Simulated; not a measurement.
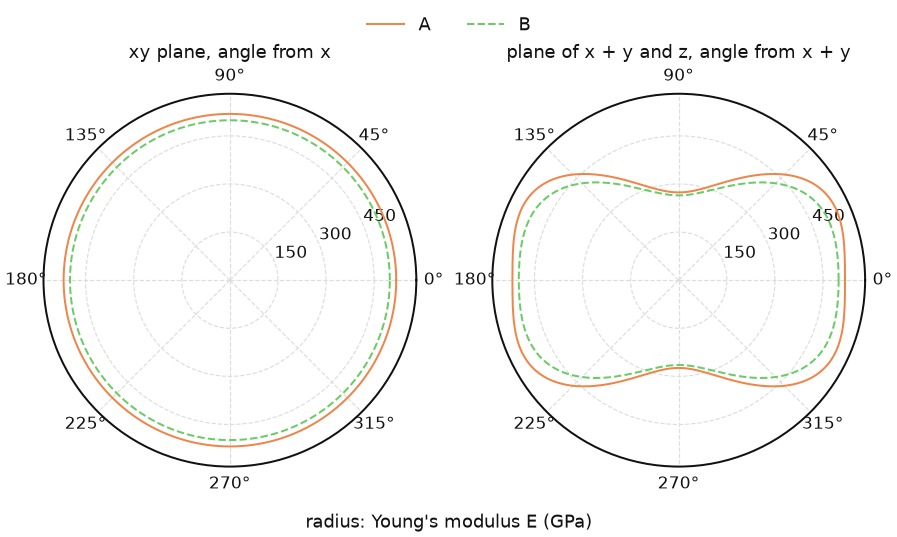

The figure compares two calculations of the directional Young's modulus. The first is for B₂W, space group P6/mmm (No. 191).

The given structure:
```
CELL_PARAMETERS angstrom
2.96473 0.00000 0.00000
-1.48237 2.56753 0.00000
0.00000 0.00000 3.27012
ATOMIC_POSITIONS crystal
B 0.33333 0.66667 0.50000
B 0.66667 0.33333 0.50000
W 0.00000 0.00000 0.00000
```

Computed with an electronic-structure code: elastic stress-strain coefficients at zero temperature from small strains of the given cell, Voigt order xx yy zz yz xz xy, Cartesian axes of the cell vectors; plane waves with PAW datasets, Γ-centred k mesh. Level: LDA, no spin polarisation.

wave cutoff 420 eV; k mesh 18×18×12; occupations Fermi–Dirac; smearing width 0.15 eV; ions relaxed; strain amplitude 0.005.

In the second, the cell is expanded by 1.9 % in volume, to 8.45 Å³/atom, with its shape relaxed.

Q: Which of A and B is the second calculation, and what did the change do?

A: B. The bulk modulus falls from 391.7 to 363.4 GPa (−7.2 %), the shear modulus falls from 188.8 to 177.1 GPa (−6.2 %), the least Young's modulus over all directions falls from 273.7 to 264.5 GPa (−3.4 %) and the largest falls from 538.3 to 504.1 GPa (−6.4 %). The shift of the bulk modulus amounts to a pressure derivative K′ = −d ln K/d ln V of 4.01.

For both, limits of the calculation: metal sensitive to the k mesh.

Run times: of two timed runs behind this (LDA elastic-constant; inputs of 3 atoms), the shorter took 1.9 min of wall time and the longer 2 min, on one thread of Intel Xeon 6975P-C (Granite Rapids). Launch command: `dft run input.yaml --threads 1 --pin off --max-ram 3072MiB --backend cpu --events-out ev --progress --plain --runs-dir out`. The hosts were shared, so the times are rough. The program was a development build.
